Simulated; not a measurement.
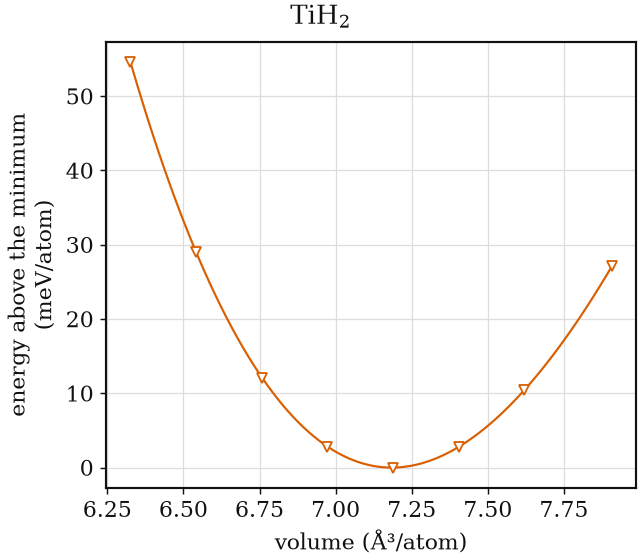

Calculation: third-order Birch-Murnaghan fit to density functional energies at scaled volumes of the given relaxed cell, shape and atoms relaxed at each volume (as far as symmetry leaves them free); energies count from the fitted minimum; plane waves with PAW datasets, Γ-centred k mesh. Level: PBE, no spin polarisation.

```tsv
setting	value
wave cutoff	420 eV
k mesh	20×20×20
occupations	Gaussian
smearing width	0.1 eV
```

Cell as given: a = 3.090 Å, b = 3.090 Å, c = 3.090 Å, α = 117.58°, β = 117.58°, γ = 94.25°; 3 atoms.

Caption: Energy above the minimum against volume for TiH₂, space group I4/mmm (No. 139).

A third-order Birch–Murnaghan fit gives V0 = 7.18 Å³/atom, B0 = 139 GPa and B′ = 3.8. The energy above the minimum is 54.6 meV/atom at volume 6.326 Å³/atom and 27.1 meV/atom at 7.908 Å³/atom; the lowest computed point is at volume 7.189 Å³/atom (0.0 meV/atom), and no other minimum shows. The solid is metallic at every point.

Wall-clock times with 3 atoms in the input, where recorded: PBE fixed-volume relaxation (7 runs), 28 to 37 s each; PBE cell relaxation, 49 s. They ran on one thread of Arm Neoverse V2. The times give a sense of scale, and aren't a controlled comparison. The hosts were shared, and the program was a development build.
